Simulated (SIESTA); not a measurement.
# ZrO$_{2}$: 5 runs along one coordinate

System: ZrO$_{2}$ (12 atoms in the cell).
Method: Kohn-Sham DFT of a periodic cell, vdW-DF-C09, PseudoDojo 0.4 standard NC, numerical atomic orbitals, no spin polarisation (SIESTA 5.4.2).

The 5 runs differ only in the geometry, by an even scaling of the cell at fixed fractional positions. The structure derives from an entry of the Crystallography Open Database.

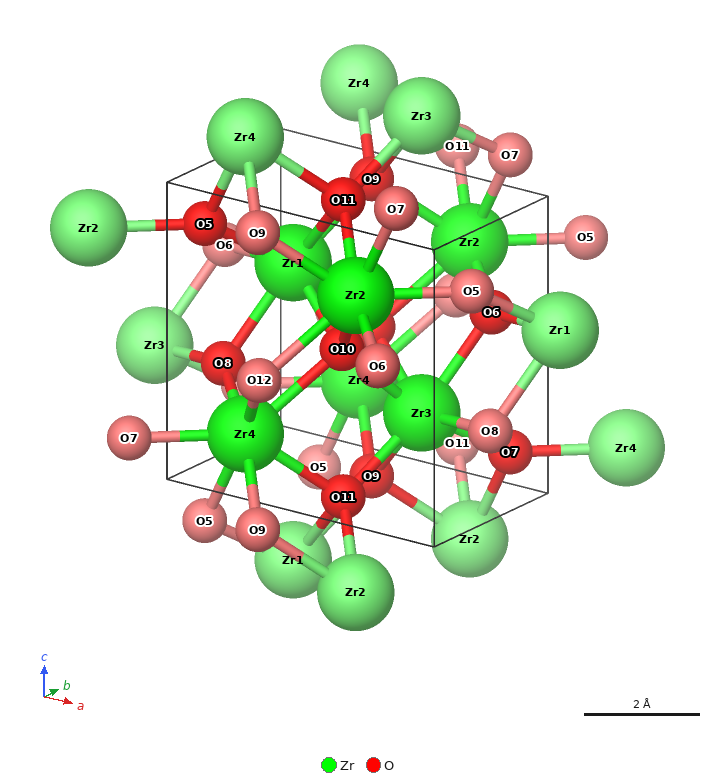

Figure 1. The structure of run 3 (ball-and-stick view of the cell of the calculation, seen slightly off an axis; neighbours outside the cell are drawn fainter; atoms are numbered from 1 in the order of the input).

**Input of run 3**
```
SystemName                      ZrO2
SystemLabel                     ZrO2
NumberOfSpecies                 2
NumberOfAtoms                   12
%block ChemicalSpeciesLabel
  1  40 Zr
  2   8 O
%endblock ChemicalSpeciesLabel

LatticeConstant                 1.0 Ang
%block LatticeVectors
     5.1141439252     0.0000000000     0.0000000000
     0.0000000000     5.1673841829     0.0000000000
    -0.8420719561     0.0000000000     5.2198881698
%endblock LatticeVectors
AtomicCoordinatesFormat         Fractional
%block AtomicCoordinatesAndAtomicSpecies
     0.2762000000     0.4603000000     0.7090000000  1  Zr
     0.7238000000     0.9603000000     0.7910000000  1  Zr
     0.7238000000     0.5397000000     0.2910000000  1  Zr
     0.2762000000     0.0397000000     0.2090000000  1  Zr
     0.0694000000     0.1685000000     0.8463000000  2  O
     0.9306000000     0.6685000000     0.6537000000  2  O
     0.9306000000     0.8315000000     0.1537000000  2  O
     0.0694000000     0.3315000000     0.3463000000  2  O
     0.4490000000     0.7441000000     0.9792000000  2  O
     0.5510000000     0.2441000000     0.5208000000  2  O
     0.5510000000     0.2559000000     0.0208000000  2  O
     0.4490000000     0.7559000000     0.4792000000  2  O
%endblock AtomicCoordinatesAndAtomicSpecies

%block kgrid.MonkhorstPack
    4   0   0  0.0
    0   4   0  0.0
    0   0   4  0.0
%endblock kgrid.MonkhorstPack
XC.Functional                   VDW
XC.Authors                      C09
PAO.BasisSize                   DZP
PAO.EnergyShift                 0.002 Ry
Mesh.Cutoff                     800 Ry
OccupationFunction              FD
ElectronicTemperature           0.05 eV
MaxSCFIterations                120
SCF.MustConverge                false
SCF.Mixer.Method                Pulay
SCF.Mixer.Weight                0.25
SCF.Mixer.History               8
SCF.DM.Tolerance                5.0e-05
SCF.H.Tolerance                 1.0e-03 eV
WriteForces                     true
Charge.Mulliken                 end
%block PAO.Basis
  Zr 5
  n=4 0 1
    3.611
  n=5 0 2
    9.500 0.000
  n=4 1 1
    4.206
  n=5 1 1
    9.500
  n=4 2 2
    7.718 0.000
%endblock PAO.Basis
```

Command:
```bash
siesta ZrO2.fdf > ZrO2.out 2>&1
```

Lattice vectors (Å) and fractional positions of run 3:
```
   5.114144    0.000000    0.000000
   0.000000    5.167384    0.000000
  -0.842072    0.000000    5.219888
Zr  0.276200  0.460300  0.709000
Zr  0.723800  0.960300  0.791000
Zr  0.723800  0.539700  0.291000
Zr  0.276200  0.039700  0.209000
O   0.069400  0.168500  0.846300
O   0.930600  0.668500  0.653700
O   0.930600  0.831500  0.153700
O   0.069400  0.331500  0.346300
O   0.449000  0.744100  0.979200
O   0.551000  0.244100  0.520800
O   0.551000  0.255900  0.020800
O   0.449000  0.755900  0.479200
```

Run 2 differs from it as follows:
```diff
-     5.1141439252     0.0000000000     0.0000000000
-     0.0000000000     5.1673841829     0.0000000000
-    -0.8420719561     0.0000000000     5.2198881698
+     5.0791144428     0.0000000000     0.0000000000
+     0.0000000000     5.1319900297     0.0000000000
+    -0.8363041590     0.0000000000     5.1841343890
```

**Results, with one run withheld**

```csv
run,volume per atom (Å³),"free energy per atom, from the lowest run given (meV)",pressure (GPa),gap on the mesh (eV)
1,11.026,55.37,21.53,3.61
2,11.261,?,?,?
3,11.495,11.21,9.07,3.46
4,11.730,1.92,3.73,3.39
5,11.965,0.00,−1.03,3.33
```

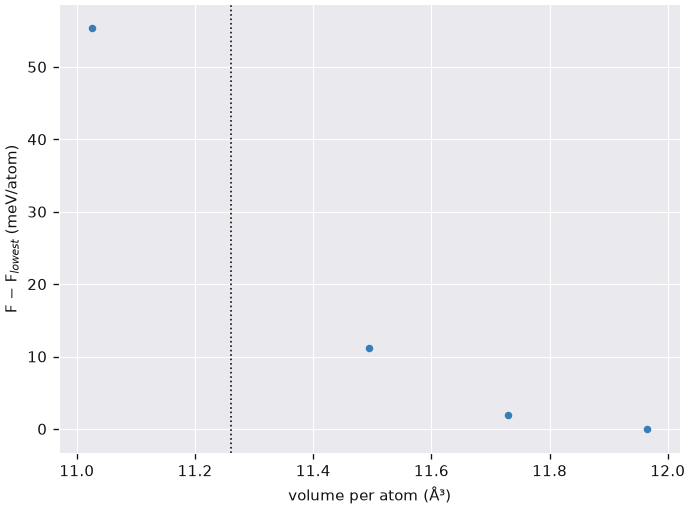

Figure 2. Free energy per atom of the runs given; the dotted line marks run 2.

Fit the runs given and predict run 2.

A quadratic polynomial in V^(−2/3) (the Birch–Murnaghan form), fitted to the 4 runs given, misses them by at most 0.03 meV per atom. With x = V^(−2/3) − 0.19576 Å⁻², it reads F = 8.5551 + 4356.6 x + 5.4324e+05 x² (meV per atom). At run 2 it gives 28.72 meV per atom, and the run itself gives 28.73. The slope of the fit gives a pressure −dF/dV of 14.96 GPa there, and the run prints 14.97 GPa. The fit has its minimum at 11.910 Å³ per atom, where V d²F/dV² gives 239 GPa. Cell shape and fractional positions are held, so this is the stiffness under even scaling; the relaxed bulk modulus wasn't computed. The gap on the mesh goes, without turning, from 3.61 eV in run 1 to 3.33 eV in run 5; run 2 has 3.54 eV. These are gaps of this functional on this mesh, which can miss the band edges; they aren't the measured gap.

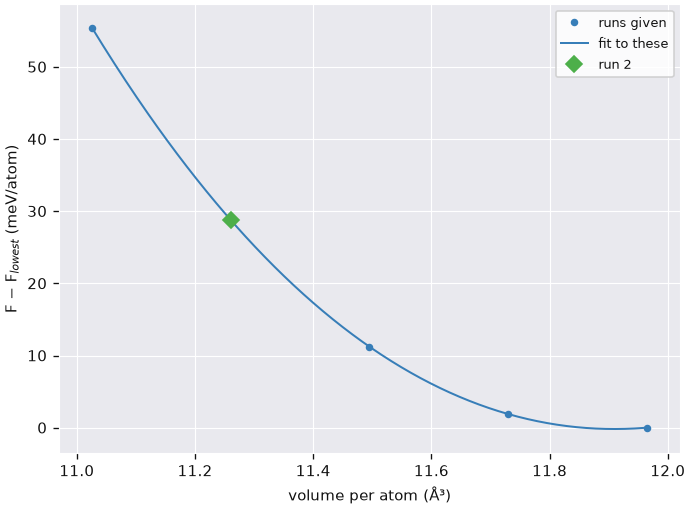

Figure 3. The fit and the withheld run.

**Some lines of the output (run 2)**
```
[...]
outcell: Cell volume (Ang**3)        :    135.1295
stepf: Fermi-Dirac step function
siesta: Etot    =     -9095.598114
siesta: FreeEng =     -9095.598114
        iscf     Eharris(eV)        E_KS(eV)     FreeEng(eV)     dDmax    Ef(eV) dHmax(eV)
siesta: E_KS(eV) =            -9124.4523
siesta: E_KS - E_eggbox =     -9124.4523
siesta: Etot    =     -9124.452336
siesta: FreeEng =     -9124.452336
siesta:         Fermi =      -6.493256
siesta: Cell volume =        135.129464 Ang**3
    Orbital volume contribution        =          10.947803 eV
```

Notes on the run: xc_check: WARNING: Pseudopotential generated with GGA PBE functional. With a small basis of atomic orbitals these values can differ much from converged plane-wave results.

Timing: 5 timed runs behind this (vdW-DF-C09 single point; inputs of 12 atoms) took 5.9 to 6.5 min of wall time each (median 6.3 min), on one thread of Arm Neoverse V2. Launch command of the longest: `siesta < ZrO2.fdf > ZrO2.out 2>&1`. The hosts were shared with other jobs, which can slow a run.
